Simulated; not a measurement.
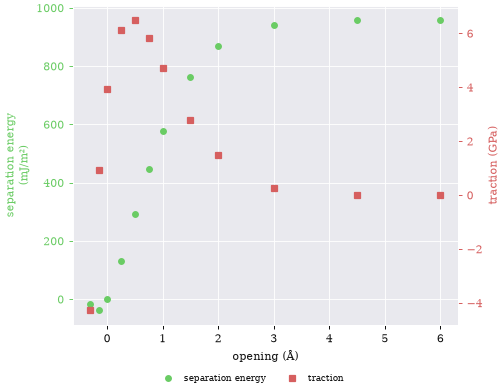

The picture above shows the separation energy and traction against opening for Sn, space group I4/mmm (No. 139).

Cell as given: a = 3.683 Å, b = 3.182 Å, c = 11.185 Å, α = 90.00°, β = 92.53°, γ = 64.41°; 4 atoms.

Computed with an electronic-structure code: rigid opening of a crystal across a plane by lengthening cell vector c along the normal, one cut a cell, unrelaxed, by plane-wave density functional theory with PAW datasets, free energies less that of the undisturbed cell; scalar-relativistic. Level: PBEsol, no spin polarisation.

- wave cutoff: 420 eV
- k mesh: 14×16×5
- occupations: Gaussian
- smearing width: 0.15 eV
- k shift: (0, 0, 0) (mesh steps)
- start: as given
- height of the cut: 0 (fraction of cell vector c)

Give the values behind the plot as a table.

```
opening (Å)  separation energy (mJ/m²)  traction (GPa)
      -0.30                      -16.8           -4.28
      -0.15                      -38.5            0.93
       0.00                        0.0            3.92
       0.25                      131.1            6.14
       0.50                      291.7            6.49
       0.75                      447.4            5.82
       1.00                      578.9            4.70
       1.50                      763.7            2.78
       2.00                      867.8            1.48
       3.00                      942.5            0.28
       4.50                      956.6            0.02
       6.00                      957.8            0.00
```

Keep in mind: reference crystal is not relaxed.

Cost: 12 of the runs behind this (PBEsol single point; inputs of 4 atoms) took 60 s to 2 min of wall time each (median 72 s), on 2 threads of Arm Neoverse V1 or Intel Xeon Platinum 8375C (Ice Lake). Launch command: `dft run input.yaml --threads 2 --pin off --max-ram 5120MiB --backend cpu --events-out ev --progress --plain --runs-dir out`. The hosts were shared, so the times are rough. The program was a development build.
